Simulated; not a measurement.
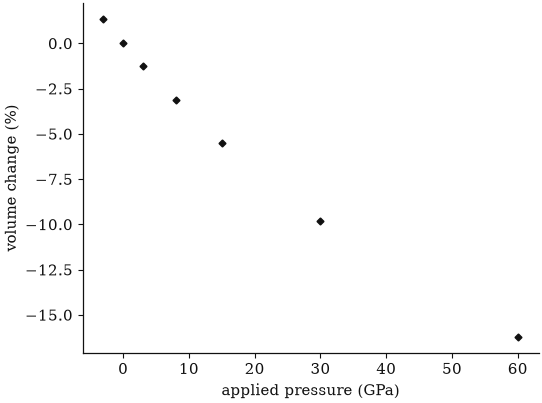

Computed with an electronic-structure code: volume, enthalpy and cell of a crystal along a series of hydrostatic pressures at zero temperature, keeping its symmetry; changes are against the given cell; the k mesh follows the cell and the gap; plane waves with PAW datasets, Γ-centred k mesh. Level: PBE, no spin polarisation.

wave cutoff 420 eV; occupations Gaussian; k mesh at zero pressure 14×14×14; smearing width at zero pressure 0.1 eV.

Starting cell:
```
Nb Ru
1.0
     3.17330    0.00000    0.00000
     0.00000    3.17330    0.00000
     0.00000    0.00000    3.17330
Nb Ru
1 1
Direct
  0.00000 0.00000 0.00000
  0.50000 0.50000 0.50000
```

Caption: Volume change against applied pressure for NbRu, space group Pm-3m (No. 221).

The volume change falls from 1.33 % at applied pressure −3 GPa to −16.21 % at 60 GPa. The solid is metallic at every point.

Input of one of the runs behind the figure:
```
crystal:
  lattice:
    - [3.1390551062, 0.0, 0.0]
    - [0.0, 3.1390551062, 0.0]
    - [0.0, 0.0, 3.1390551062]
  atoms:
    - { symbol: Nb, position: [0.0, 0.0, 0.0] }
    - { symbol: Ru, position: [0.5, 0.5, 0.5] }
basis:
  ecutwfc: 420
kpoints:
  mp_grid: { grid: [14, 14, 14] }
hamiltonian:
  xc: pbe
scf:
  occupations: { method: gaussian, width: 0.1 }
output:
  forces: true
  stress: true
  eigenvalues: true
relax:
  adjacent_minimum: "off"
  f_tol: 0.008
  max_steps: 50
  cell: { stress_tol: 0.08, p_target: 8.0 }
```

Timing: 7 timed runs behind this (inputs of 2 atoms) took 22 to 36 s of wall time each (median 27 s), on one thread of Arm Neoverse V1 (where recorded). For example: PBE cell relaxation, 22 s. Some hosts were shared with other jobs. The program was a development build.
